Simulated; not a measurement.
**A series of single points on Li₃BrO**

System: Li₃BrO (Pm-3m, 5 atoms in the cell).
Method: DFT PBE, scalar-relativistic, plane waves, PAW, no spin polarisation.

The 7 runs differ only in the geometry, by an even scaling of the cell at fixed fractional positions. The structure derives from an entry of the Crystallography Open Database.

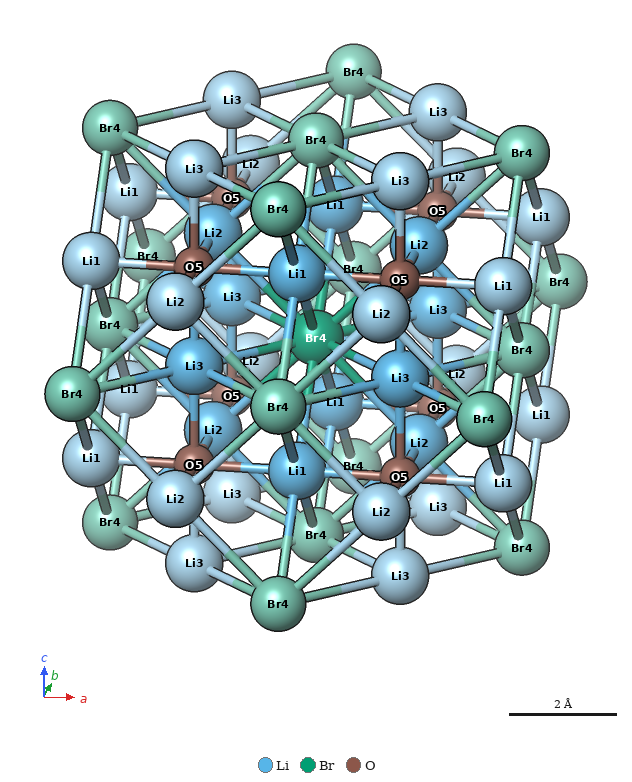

Figure 1. The structure of run 4 (ball-and-stick view of the cell of the calculation, seen at an oblique angle; neighbours outside the cell are drawn fainter; atoms are numbered from 1 in the order of the input).

## Input of run 4
```yaml
crystal:
  lattice:
    - [3.946878016, 0.0, 0.0]
    - [0.0, 3.946878016, 0.0]
    - [0.0, 0.0, 3.946878016]
  atoms:
    - { symbol: Li, position: [0.5, 0.0, 0.0] }
    - { symbol: Li, position: [0.0, 0.5, 0.0] }
    - { symbol: Li, position: [0.0, 0.0, 0.5] }
    - { symbol: Br, position: [0.5, 0.5, 0.5] }
    - { symbol: O, position: [0.0, 0.0, 0.0] }
basis:
  ecutwfc: 420
kpoints:
  mp_grid: { grid: [6, 6, 6] }
hamiltonian:
  xc: pbe
scf:
  occupations: { method: gaussian, width: 0.02 }
output:
  forces: true
  stress: true
  eigenvalues: true
```

Command:
```bash
dft run input.yaml --threads 1 --pin off --max-ram 2560MiB --backend cpu --events-out ev --progress --plain --runs-dir out
```

Lattice vectors (Å) and fractional positions of run 4:
```
   3.946878    0.000000    0.000000
   0.000000    3.946878    0.000000
   0.000000    0.000000    3.946878
Li  0.500000  0.000000  0.000000
Li  0.000000  0.500000  0.000000
Li  0.000000  0.000000  0.500000
Br  0.500000  0.500000  0.500000
O   0.000000  0.000000  0.000000
```

Run 2 differs from it as follows:
```diff
-    - [3.946878016, 0.0, 0.0]
-    - [0.0, 3.946878016, 0.0]
-    - [0.0, 0.0, 3.946878016]
+    - [3.8637610204, 0.0, 0.0]
+    - [0.0, 3.8637610204, 0.0]
+    - [0.0, 0.0, 3.8637610204]
```

## Results, with one run withheld

| run | volume per atom (Å³) | free energy per atom, from the lowest run given (meV) | pressure (GPa) | gap on the mesh (eV) |
| --- | --- | --- | --- | --- |
| 1 | 11.156 | 32.97 | 8.13 | 4.53 |
| 2 | 11.536 | ? | ? | ? |
| 3 | 11.916 | 6.06 | 3.44 | 4.46 |
| 4 | 12.297 | 0.18 | 1.59 | 4.43 |
| 5 | 13.057 | 0.00 | −1.37 | 4.21 |
| 6 | 13.438 | 4.66 | −2.54 | 4.04 |
| 7 | 13.945 | 14.88 | −3.86 | 3.83 |

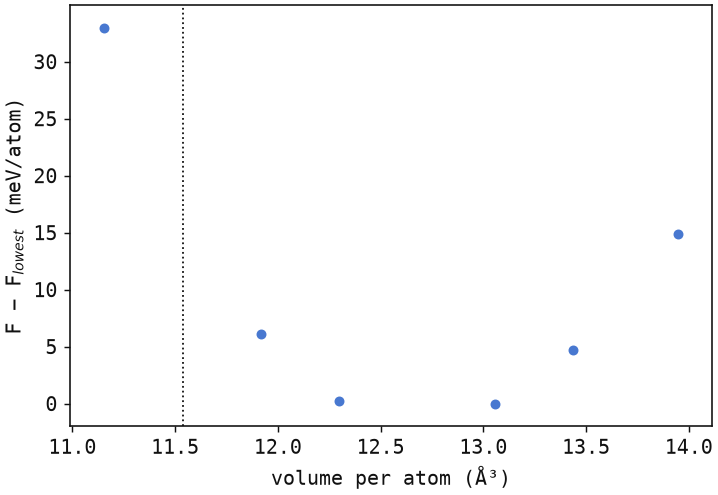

Figure 2. Free energy per atom of the runs given; the dotted line marks run 2.

What should run 2 give?

A cubic polynomial in V^(−2/3) (the Birch–Murnaghan form), fitted to the 6 runs given, misses them by at most 0.02 meV per atom. With x = V^(−2/3) − 0.18492 Å⁻², it reads F = −1.5476 + 253.53 x + 1.2919e+05 x² + 26311 x³ (meV per atom). At run 2 it gives 16.75 meV per atom, and the run itself gives 16.75. The slope of the fit gives a pressure −dF/dV of 5.61 GPa there, and the run prints 5.60 GPa. The fit has its minimum at 12.676 Å³ per atom, where V d²F/dV² gives 49.1 GPa: the bulk modulus at this level, since symmetry fixes the shape and the positions. The gap on the mesh goes, without turning, from 4.53 eV in run 1 to 3.83 eV in run 7; run 2 has 4.49 eV. These are gaps of this functional on this mesh, which can miss the band edges; they aren't the measured gap.

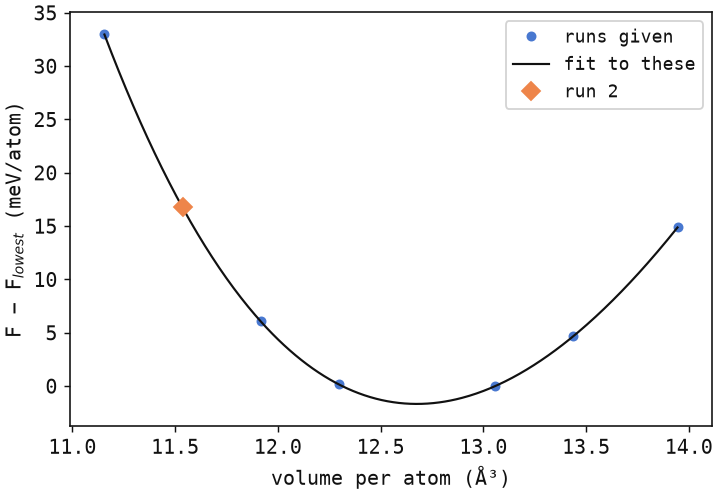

Figure 3. The fit and the withheld run.

## Output, shortened to warnings, some set-up lines, iterations and results (run 2)
```
Basis set: ecut = 420 eV, 1141 PW (Γ), exchange–correlation on 54×54×54 points (8 copies of the dense FFT grid, shifted against one another)
Symmetry: 48 space group operations
k-points: 20 of 216
Initial density: superposition of atomic densities (neutral atoms: chi_scale 0, normalization atom), corrected by the library's trained network
[...]
SCF iter   1: F=—  HF=-3970.598180 eV  |F-HF|=—  |Δ(HF+E_count)|=         —  Δρ=8.69e-4  dr2=3.93e-4  ethr=1.77e-3  ⟨swp⟩=6.8  Hψ=1742  notcnv=0
SCF iter   2: F=—  HF=-3970.598445 eV  |F-HF|=—  |Δ(HF+E_count)|=   2.65e-4  Δρ=6.15e-4  dr2=1.27e-4  ethr=1.78e-6  ⟨swp⟩=3.1  Hψ=784  notcnv=0  defer=12
SCF iter   3: F=—  HF=-3970.598484 eV  |F-HF|=—  |Δ(HF+E_count)|=   3.89e-5  Δρ=2.45e-4  dr2=2.29e-5  ethr=5.76e-7  ⟨swp⟩=2.2  Hψ=445  notcnv=0
SCF iter   4: F=—  HF=-3970.598340 eV  |F-HF|=—  |Δ(HF+E_count)|=   1.44e-4  Δρ=8.94e-5  dr2=2.75e-6  ethr=1.04e-7  ⟨swp⟩=2.8  Hψ=508  notcnv=0
SCF iter   5: F=—  HF=-3970.598343 eV  |F-HF|=—  |Δ(HF+E_count)|=   2.80e-6  Δρ=3.55e-5  dr2=5.49e-7  ethr=1.25e-8  ⟨swp⟩=2.0  Hψ=460  notcnv=0
SCF iter   6: F=-3970.598343 eV  HF=-3970.598343 eV  |F-HF|=3.02e-9  |Δ(HF+E_count)|=   3.16e-8  Δρ=3.25e-6  dr2=6.64e-9  ethr=4.55e-10  ⟨swp⟩=3.2  Hψ=1217  notcnv=0
SCF 1 converged in 6 iterations: F = -3970.598343 eV  dr2 = 6.64e-9
SCF converged after 6 iterations
Free energy (F): -3970.598343 eV
Harris-Foulkes:  -3970.598343 eV  (|F-HF|=3.02e-9)
Internal energy: -3970.598343 eV  (E = F + TS)
E sigma→0 (E₀):  -3970.598343 eV
Fermi energy:    6.722638 eV
--- Per-component energies (eV) ---
  E_band       = -247.686229
  E_kinetic    = 381.251715
  E_local      = -874.512770  (includes V_loc(G=0)·N_el)
  E_nonlocal   = 19.589300
  E_hartree    = 278.194395
  E_xc         = -374.819906
  E_vxc        = -244.941872  (∫ρ·V_xc dr)
  E_paw        = -2467.931240  (= ΣΔE_a)
  E_vpaw       = -85.464641  (= ΣTr[D̂ρ^β])
  E_aug_tail   = 0.002458  (compensation charges beyond the density's cutoff)
  E_ewald      = -932.372296
  E_smearing   = -0.000000  (= −TS)
  E_closure    = 0.000000  (closes the sum)
  Σ components = -3970.598343   (vs F -3970.598343, Δ=0.00e0)
--- Forces (eV/Å), atoms counted from 1 ---
  atom   1  Li    -0.00000000    -0.00000000     0.00000000
  atom   2  Li     0.00000000     0.00000000     0.00000000
  atom   3  Li     0.00000000     0.00000000     0.00000000
  atom   4  Br     0.00000000    -0.00000000    -0.00000000
  atom   5  O     -0.00000000     0.00000000     0.00000000
  max |Σ_I F_I| component: 5.28e-30 eV/Å
--- Stress (GPa, compression-positive) ---
        5.603280       0.000000       0.000000
        0.000000       5.603280       0.000000
        0.000000       0.000000       5.603280
  P = ⅓ Tr σ = 5.6033 GPa (56.033 kbar)
```

Time and hardware: 7 timed runs behind this (PBE single point; inputs of 5 atoms) took 3 to 3.4 s of wall time each (median 3.2 s), on one thread of Intel Xeon at 2.5 GHz (Skylake/Cascade Lake). The hosts were shared with other jobs. The program was a development build.
